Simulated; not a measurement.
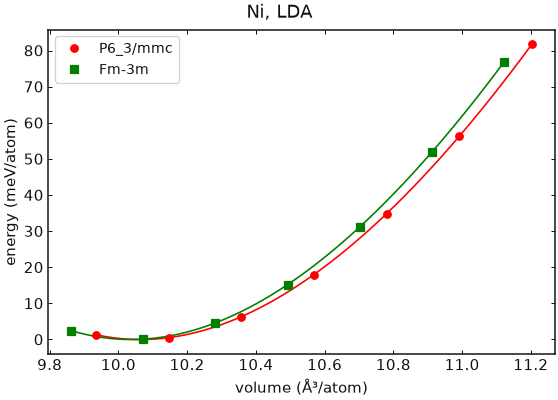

Plotted: energy against volume, with one curve for each structure, for Ni. Each energy curve has its own zero, so the curves don't rank the structures.

Computed with an electronic-structure code: plane-wave DFT, collinear spins; energies at scaled volumes of the given cell, shape and fractions fixed, counted from the fit's minimum, third-order Birch-Murnaghan fit. Level: LDA, collinear spin.

```json
{"setting": "occupations", "value": "Fermi–Dirac"}
{"setting": "smearing width", "value": "0.05 eV"}
{"setting": "potentials", "value": "built-in PAW"}
{"setting": "wave cutoff", "value": "420 eV"}
{"setting": "density cutoff", "value": "1680 eV"}
```

Settings that differ: P6_3/mmc: k mesh 12×12×7; Fm-3m: k mesh 13×13×13.

Give the values behind the plot as a table.

P6_3/mmc:
| volume (Å³/atom) | energy (meV/atom) |
| --- | --- |
| 9.93 | 1.34 |
| 10.15 | 0.51 |
| 10.36 | 6.31 |
| 10.57 | 17.98 |
| 10.78 | 34.82 |
| 10.99 | 56.24 |
| 11.20 | 81.72 |

Fm-3m:
| volume (Å³/atom) | energy (meV/atom) |
| --- | --- |
| 9.86 | 2.48 |
| 10.07 | 0.10 |
| 10.28 | 4.61 |
| 10.49 | 15.18 |
| 10.70 | 31.14 |
| 10.91 | 51.86 |
| 11.12 | 76.76 |

Keep in mind: the atomic fractions, and in a volume scan the shape, are frozen while scaling, which makes layered, chain and framework solids too stiff.

Run times: of two timed runs behind this (LDA equation of state), the shorter took 12 s of wall time and the longer 37 s, on 2 threads of Arm Neoverse V2 or Intel Xeon Platinum 8259CL (Skylake/Cascade Lake). The hosts were shared, so the times are rough. The program was a development build.
